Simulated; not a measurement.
Given this structure:

```cif
data_structure
_symmetry_space_group_name_H-M 'P 1'
_symmetry_Int_Tables_number 1
_cell_length_a 3.9376
_cell_length_b 3.9376
_cell_length_c 5.5126
_cell_angle_alpha 90.000
_cell_angle_beta 90.000
_cell_angle_gamma 120.000
_cell_volume 74.02
loop_
_atom_site_label
_atom_site_type_symbol
_atom_site_fract_x
_atom_site_fract_y
_atom_site_fract_z
_atom_site_occupancy
Te1 Te 0.33333 0.66667 0.24868 1
Te2 Te 0.66667 0.33333 0.75132 1
Rh1 Rh 0.00000 0.00000 0.00000 1
```

Q: Work out the structure from the coordinates.

A: The stoichiometry is Te$_{2}$Rh. The atoms follow space group P-3m1 (No. 164); the Bravais lattice is primitive hexagonal. It belongs to the family called cadmium iodide (CdI₂, 1T) type. Content of the cell: 2 Te, 1 Rh (Z = 1). The neighbours of Te are three Rh in a trigonal pyramidal arrangement at 2.65 Å. Rh is coordinated by six Te in a distorted octahedral arrangement at 2.65 Å. The contacts within bonding distance build Te2Rh layers parallel to (001).

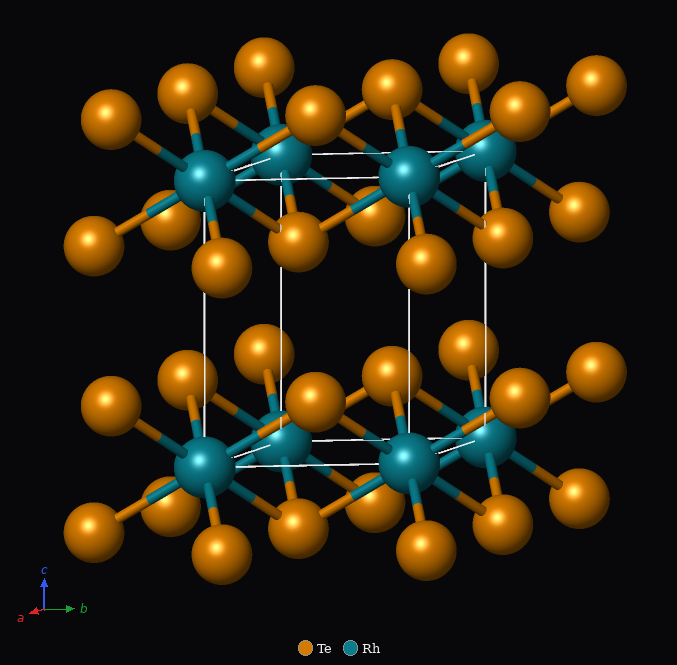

A ball-and-stick rendering, viewed slightly off an axis. Atoms at the boundary of the conventional unit cell (the box) are drawn once for each face, edge or corner they touch. Atoms just outside the outline that bond to atoms inside are added.

Provenance: a structure listed in the Materials Project. Earlier steps of the study may have refined or changed the cell and positions. It was run through an electronic-structure code as a DFT input.

The run behind this (3 atoms in its input) took 61 s (wall time) on one thread (processor not recorded). The command was `dft run input.yaml --threads 1 --pin off --max-ram 4096MiB --backend cpu --events-out ev --progress --plain --runs-dir out`. The program was a development build.
